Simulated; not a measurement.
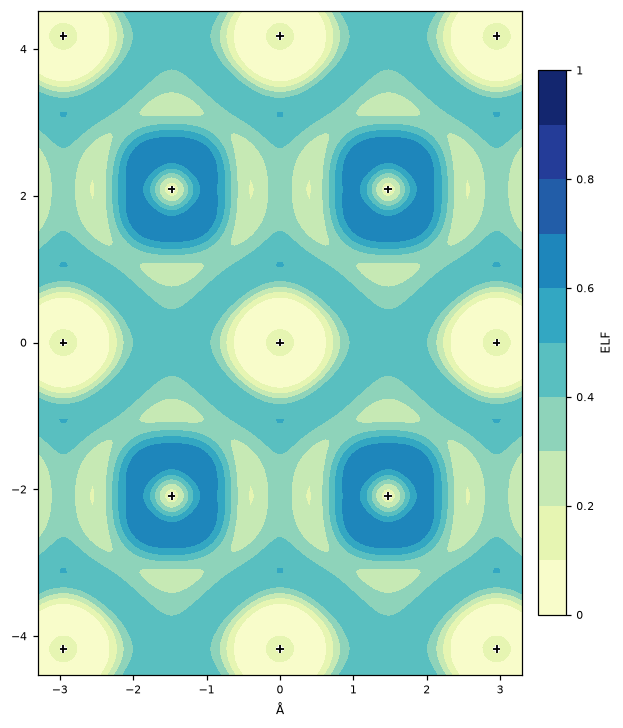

The ELF on a plane through atoms (crosses mark nuclei in the plane).

All numbers below come from an electronic-structure code, DFT, PBE, plane-wave PAW, default files, scalar-relativistic.

Candidates:
A. AlRu, a = 2.95 Å, b = 2.95 Å, c = 2.95 Å, α = 90.00°, β = 90.00°, γ = 90.00°. Space group Pm-3m; computed pressure about 12 GPa in this cell; computed without spin polarisation.
B. MoS2, a = 3.19 Å, b = 3.19 Å, c = 13.18 Å, α = 90.00°, β = 90.00°, γ = 120.00°. Space group P6₃/mmc; a cell that goes back to a database of computed crystals (as listed there, or changed since), not necessarily the ambient phase; the program warned that a starting moment wasn't kept; spin-polarised, but the moments vanished.

Question: Which system is this?

Answer: Candidate A: AlRu on the (101̄) plane of the conventional cell, which holds Al and Ru. Al–Ru (2.56 Å): the ELF is about 0.40 at the midpoint.

Of two timed runs behind this (inputs of 2 to 6 atoms), the shorter took 3.6 s of wall time and the longer 8.4 s, on 1 to 4 threads of Intel Xeon 6975P-C (Granite Rapids). The hosts were shared with other jobs. The program was a development build.
